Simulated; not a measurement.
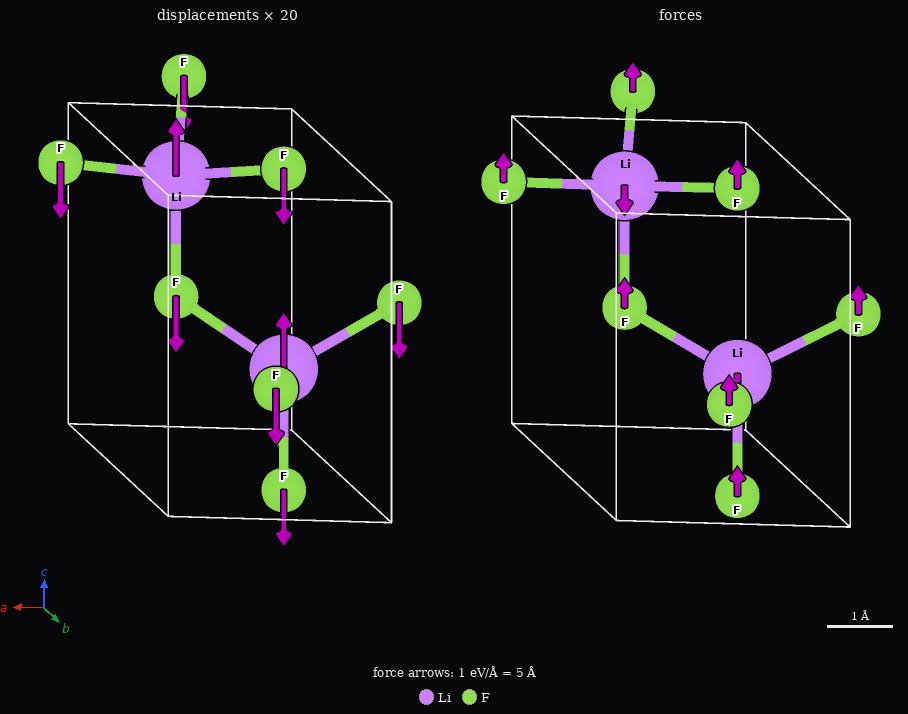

Left: a symmetric starting cell of LiF (made from another compound by putting F in place of Cl), with purple arrows for the displacements applied to it (without the part that the change of the cell carries along). Right: the displaced structure with the computed forces. Besides, the cell is strained by −4.3 % along c and +4.7 % across it (volume +5.1 %). A ball-and-stick model of the cell of the calculation, seen from a free direction.

Theory: DFT PBE, scalar-relativistic, plane waves, PAW. (plane-wave cutoff 420 eV; k-point mesh 9 × 9 × 4; occupations gaussian; smearing width 0.02 eV; no spin polarisation)

Q: Describe the distortion and the response.

A: Atoms are displaced by 0.05 Å relative to the cell. No relaxation follows. The starting cell wasn't computed here and needn't be at equilibrium, so the pressure needn't be due to the change alone. The pressure is −9.2 GPa (not all of it need come from the change, since the unchanged cell can be under pressure at this level too). The principal stresses (compression positive) are −8.2 GPa along c and −9.7 GPa across it. The largest forces, 0.11 eV/Å, act on Li and F. The forces point straight back along the displacements (cosine −1.00). Among the bonded contacts that change: F–Li 2.116 → 2.127 to 2.168 Å. The space group stays P6_3mc (No. 186).

The PBE single point behind this (4 atoms in its input) took 3.7 s on one thread (processor not recorded). The command was `dft run input.yaml --threads 1 --pin off --max-ram 1331MiB --backend cpu --events-out ev --progress --plain --runs-dir out`. The program was a development build.
